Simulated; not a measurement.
Single-point calculation, with input and output: MoS2 (part 1 of 2)

The run: single-point calculation of MoS2 (C2/m, 9 atoms in the cell). Method and program: DFT, PBEsol, dispersion d3bj, plane waves, PAW, PAW set soft_1, no spin polarisation.

The structure derives from an entry of the Crystallography Open Database. Some settings of this run were made unusual or wrong on purpose. Figures and captions count atoms from 1; the log counts them from 0 in places.

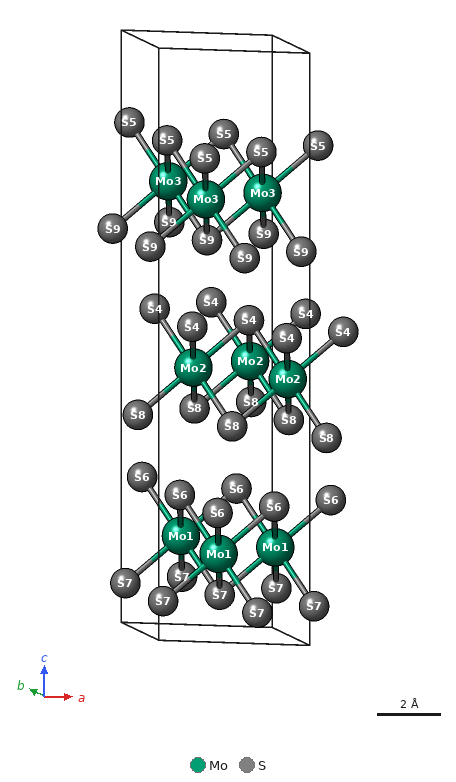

Figure 1. The structure (ball-and-stick view of the cell 2 times as large as that of the calculation, set on its symmetry axes, seen slightly off an axis; bonded neighbours outside the cell are drawn too; atoms are numbered from 1 in the order of the input). An atom can appear more than once, as a periodic image.

### Input
```yaml
crystal:
  lattice:
    - [-1.5399048628, -2.6671934611, 0.0]
    - [1.5399048628, -2.6671934611, 0.0]
    - [0.0, -3.1117257047, 19.3911508613]
  atoms:
    - { symbol: Mo, position: [0.2461560335, 0.2461560335, 0.1494467997] }
    - { symbol: Mo, position: [0.4050998893, 0.4050998893, 0.4484001897] }
    - { symbol: Mo, position: [0.5640437451, 0.5640437451, 0.7473535798] }
    - { symbol: S, position: [0.6900081762, 0.6900081762, 0.531414555] }
    - { symbol: S, position: [-0.151047968, -0.151047968, 0.8303679451] }
    - { symbol: S, position: [0.5310643204, 0.5310643204, 0.232461165] }
    - { symbol: S, position: [0.9612477466, 0.9612477466, 0.0664324344] }
    - { symbol: S, position: [0.1201916024, 0.1201916024, 0.3653858245] }
    - { symbol: S, position: [0.2791354582, 0.2791354582, 0.6643392145] }
basis:
  ecutwfc: 420
kpoints:
  mp_grid: { grid: [14, 14, 3] }
hamiltonian:
  xc: pbesol
  pseudopotentials: { kind: paw, paw: { folder: soft_1 } }
  dispersion: d3bj
scf:
  occupations: { method: fermi_dirac, width: 5.0 }
  max_iter: 100
output:
  forces: true
  eigenvalues: true
  stress: true
```

Machine: 4 threads of AMD EPYC (Zen 5), 24 GiB of memory available, shared host.

Launch command:
```bash
dft run input.yaml --threads 4 --pin off --max-ram 8192MiB --backend cpu --events-out ev --progress --plain --runs-dir out
```

### What the program printed
```
Warning: [file] the record states the generating functional pbe (its physics header spells it `PBE`), which answers neither for hamiltonian.xc's functional nor for the pbesol family's — results may be inconsistent (PPs are generated against a specific XC)
Warning: [file] the record states the generating functional pbe (its physics header spells it `PBE`), which answers neither for hamiltonian.xc's functional nor for the pbesol family's — results may be inconsistent (PPs are generated against a specific XC)
band count auto-derived: 324 (N_el = 78.0; filled up to band 39; 48 by the electrons, moments and atoms)
Engine: dft, x86_64-unknown-linux-gnu
Pseudopotentials: kind: paw
Pseudopotential: Mo, paw, valence charge 14, recommended cutoff 420 eV (normal), [file]
Pseudopotential: S, paw, valence charge 6, recommended cutoff 420 eV (normal), [file]
Functional definition: PBEsol
  exchange = pbesol_x
  correlation = pbesol_c
Crystal: 9 atoms, lattice volume = 159.288 Å³
Basis set: ecut = 420 eV, 3091 PW (Γ), exchange–correlation on 48×48×270 points (8 copies of the dense FFT grid, shifted against one another)
Bands: 324, of which v1, the nominal top of the filled ones, is band 39 counted from 1 (38 counted from 0)
Symmetry: 4 space group operations
Space group: C2/m (ITA 12), of the structure as read, at distance tolerance 5.4e-5 Å
k-points: 162 of 588
Non-local potential: Mo, projectors of the file, l = 0: 3, l = 1: 2, l = 2: 2, l = 3: 1
Non-local potential: S, projectors of the file, l = 0: 2, l = 1: 2, l = 2: 1
PAW form: soft (Blöchl's): semilocal exchange-correlation on the pseudo side does not see the compensation charge
PAW frozen core: Mo, regenerated for the run's functional, and the local potential with it (the file was generated under x = pbe(κ = 0.804, μ = 0.2195149727645171), c = pbe(β = 0.06672455060314922))
PAW frozen core: S, regenerated for the run's functional, and the local potential with it (the file was generated under x = pbe(κ = 0.804, μ = 0.2195149727645171), c = pbe(β = 0.06672455060314922))
PAW one-centre angular grid: Mo, 590 points (default); XC on 64 Gauss nodes
PAW one-centre angular grid: S, 110 points (default); XC on 64 Gauss nodes
Initial density: superposition of atomic densities (chi_scale 0.1, normalization cell, long waves kept (reshape's long-wave potential 0.17 eV rms))
Initial wavefunctions: pseudopotential atomic-orbital guess
Functional: x = pbesol(κ = 0.804, μ = 0.12345679012345678), c = pbesol(β = 0.046)
SCF iter   1: F=—  HF=-20200.241059 eV  |F-HF|=—  |Δ(HF+E_count)|=         —  Δρ=3.71e-2  dr2=6.73e0  ethr=3.10e-3  ⟨swp⟩=9.4  Hψ=260733  notcnv=0
preconditioner: auto → LDOS  [metal: Δε(μ)=0.004 eV  Ē_g=47.356 eV  σ=5.000 eV  W_gap=0.00  n_scr=36 (ndim 8)  ℏωp=21.6 eV  f_vac=0.081  D(μ)=4.35/eV (n_scr^D=12)  β→1.0]
SCF iter   2: F=—  HF=-20199.636537 eV  |F-HF|=—  |Δ(HF+E_count)|=   6.05e-1  Δρ=2.44e-2  dr2=2.26e0  ethr=3.10e-3  ⟨swp⟩=1.0  Hψ=60426  notcnv=0
SCF iter   3: F=—  HF=-20199.097791 eV  |F-HF|=—  |Δ(HF+E_count)|=   5.39e-1  Δρ=5.17e-3  dr2=1.13e-1  ethr=2.90e-3  ⟨swp⟩=1.0  Hψ=52488  notcnv=0
SCF iter   4: F=—  HF=-20199.073021 eV  |F-HF|=—  |Δ(HF+E_count)|=   2.48e-2  Δρ=9.62e-4  dr2=2.55e-3  ethr=1.44e-4  ⟨swp⟩=1.3  Hψ=57637  notcnv=0
SCF iter   5: F=—  HF=-20199.071899 eV  |F-HF|=—  |Δ(HF+E_count)|=   1.12e-3  Δρ=2.38e-4  dr2=1.92e-4  ethr=3.28e-6  ⟨swp⟩=2.0  Hψ=59054  notcnv=0
SCF iter   6: F=—  HF=-20199.071859 eV  |F-HF|=—  |Δ(HF+E_count)|=   3.97e-5  Δρ=7.12e-5  dr2=1.27e-5  ethr=2.47e-7  ⟨swp⟩=1.5  Hψ=57321  notcnv=0
SCF iter   7: F=—  HF=-20199.071971 eV  |F-HF|=—  |Δ(HF+E_count)|=   1.12e-4  Δρ=1.38e-5  dr2=4.78e-7  ethr=1.63e-8  ⟨swp⟩=2.6  Hψ=82930  notcnv=0
SCF iter   8: F=-20199.071971 eV  HF=-20199.071971 eV  |F-HF|=1.55e-9  |Δ(HF+E_count)|=   2.27e-7  Δρ=2.90e-6  dr2=1.41e-8  ethr=1.28e-10  ⟨swp⟩=12.1  Hψ=214816  notcnv=0
SCF 1 converged in 8 iterations: F = -20199.071971 eV  dr2 = 1.41e-8
  greatest PAW one-centre occupation: 0.998 electrons in one spin orbital (limit 2), on the Mo atom at site 2 (counted from 0), in its partial waves of l = 0
```

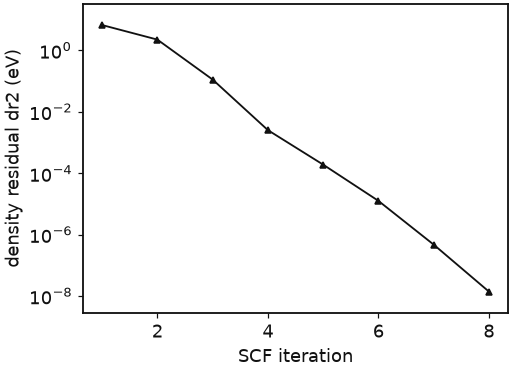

Figure 2. Convergence of the self-consistent field: density residual dr2 against the SCF iteration. The residual falls at every step.

```
SCF converged after 8 iterations
Free energy (F): -20199.071971 eV
Harris-Foulkes:  -20199.071971 eV  (|F-HF|=1.55e-9)
Internal energy: -19849.830755 eV  (E = F + TS)
E sigma→0 (E₀):  -20024.451363 eV
Entropy (-TS):   -349.241216 eV (-38804.580 meV/atom)
Fermi energy:    10.000623 eV
--- Per-component energies (eV) ---
  E_band       = -318.899474
  E_kinetic    = 2064.893005
  E_local      = -8371.577065  (includes V_loc(G=0)·N_el)
  E_nonlocal   = 676.889472
  E_hartree    = 3505.433438
  E_xc         = -1047.712822
  E_vxc        = -1145.689466  (∫ρ·V_xc dr)
  E_paw        = -13026.316850  (= ΣΔE_a)
  E_vpaw       = -554.285417  (= ΣTr[D̂ρ^β])
  E_aug_tail   = 0.000133  (compensation charges beyond the density's cutoff)
  E_ewald      = -3649.041767
  E_disp       = -3.397894  (pairwise vdW)
  E_core_change = 0.999596  (= ΣΔE_core)
  E_smearing   = -349.241216  (= −TS)
  E_closure    = 0.000000  (closes the sum)
  Σ components = -20199.071971   (vs F -20199.071971, Δ=0.00e0)
--- Forces (eV/Å), atoms counted from 1 ---
  atom   1  Mo     0.00000000    -0.00000787    -0.00731489
  atom   2  Mo     0.00000000    -0.00000000    -0.00000000
  atom   3  Mo     0.00000000     0.00000787     0.00731489
  atom   4  S      0.00000000    -0.00000067     7.19980035
  atom   5  S      0.00000000     0.00079794     8.86895026
  atom   6  S      0.00000000    -0.00000062     7.22046792
  atom   7  S      0.00000000    -0.00079794    -8.86895026
  atom   8  S      0.00000000     0.00000067    -7.19980035
  atom   9  S      0.00000000     0.00000062    -7.22046792
  max |Σ_I F_I| component: 3.57e-20 eV/Å
--- Stress (GPa, compression-positive) ---
      100.788411      -0.000000      -0.000000
       -0.000000     100.791748      -0.003737
       -0.000000      -0.003737     106.471467
  P = ⅓ Tr σ = 102.6839 GPa (1026.839 kbar)
--- Band table (eV; the first three rows and the last of 162) ---
  k-point 0: bands = ["-49.5973", "-49.5957", "-49.5957", "-24.0525", "-24.0475", "-24.0475", "-23.6319", "-23.6319", "-23.6304", "-23.6304", ... 114 levels left out ..., "40.3498", "40.3552", "40.4834", "40.5844", "40.5929", "40.7238", "41.3191", "41.5740", "41.7010", "41.7208", "42.3016", "42.4063", "42.6029", "43.0700", "43.1586", "43.5382", "43.5820", "43.6527", "44.7074", "44.8678", "45.1762", "45.8350", "46.0186", "46.0795", "46.1212", "46.1734", "46.6084", "46.6182", "46.6390",
      "46.7826", "46.7946", "47.1632", "47.4532", "47.4601", "47.4603", "48.1494", "48.6500", "48.7201", "48.9728", "49.1717", "49.4986", "49.4994", "49.7053", "49.7344", "49.7349", "49.7897", "50.5359", "50.9559", "51.3995", "51.6106", "52.1275", "52.2736", "52.4517", "53.0889", "53.1063", "53.1640", "53.5930", "54.9449", "55.1237", "55.2900", "55.6077", "55.9815", "56.1024", "56.8274", "57.5778", "57.8168", "57.8473", "57.9455", "58.5508",
      "58.5530", "58.9235", "58.9297", "59.1507", "59.2250", "59.4314", "59.6369", "59.6479", "59.6489", "60.0746", "60.0770", "60.1579", "60.3982", "60.6726", "60.9124", "60.9652", "61.4209", "61.7979", "61.9084", "62.0275", "62.3482", "62.6847", "62.9281", "62.9318", "62.9812", "63.0139", "63.1542", "63.1637", "63.2703", "63.3612", "63.7756", "63.9471", "64.0310", "64.0923", "64.7043", "64.7067", "64.8044", "65.9667", "66.1256", "66.1583",
      "66.2641", "66.5400", "67.0510", "67.1228", "67.1821", "67.2581", "67.5946", "67.6078", "67.6700", "67.7290", "67.8404", "68.1270", "68.4963", "68.7758", "69.0078", "69.5542", "69.7216", "69.7279", "69.9633", "70.0259", "70.1820", "70.2376", "70.3789", "70.9215", "71.0907", "72.3221", "72.3753", "72.6900", "72.8208", "72.8599", "73.2008", "73.3858", "73.5720", "73.6324", "73.6370", "73.9632", "74.3182", "74.3245", "74.3560", "75.1047",
      "75.1090", "75.1143", "75.7901", "76.0602", "76.1715", "76.2543", "76.3954", "76.5536", "76.6003", "76.8826", "77.0055", "77.0736", "77.3394", "77.5505", "77.7297", "77.8565", "77.9747", "78.0089", "78.2461", "78.2692", "78.2778", "78.5007", "78.7542", "78.8509", "78.8518", "78.9470", "78.9565", "79.1164", "79.1706", "79.3095", "79.3304", "79.7244", "79.8355", "79.8452", "80.2670", "80.3906", "80.5468", "80.7495", "80.7515", "80.9751",
      "81.1102", "81.1435", "81.2270", "81.2976", "81.5305", "81.6279", "81.6506", "81.6508", "81.7945", "81.9989", "82.0042"]
```

Timing: the run behind this (9 atoms in its input) needed 39 s of wall time on 4 threads of AMD EPYC 9B45 (Zen 5). The machine was shared, so the time is rough. The program was a development build.
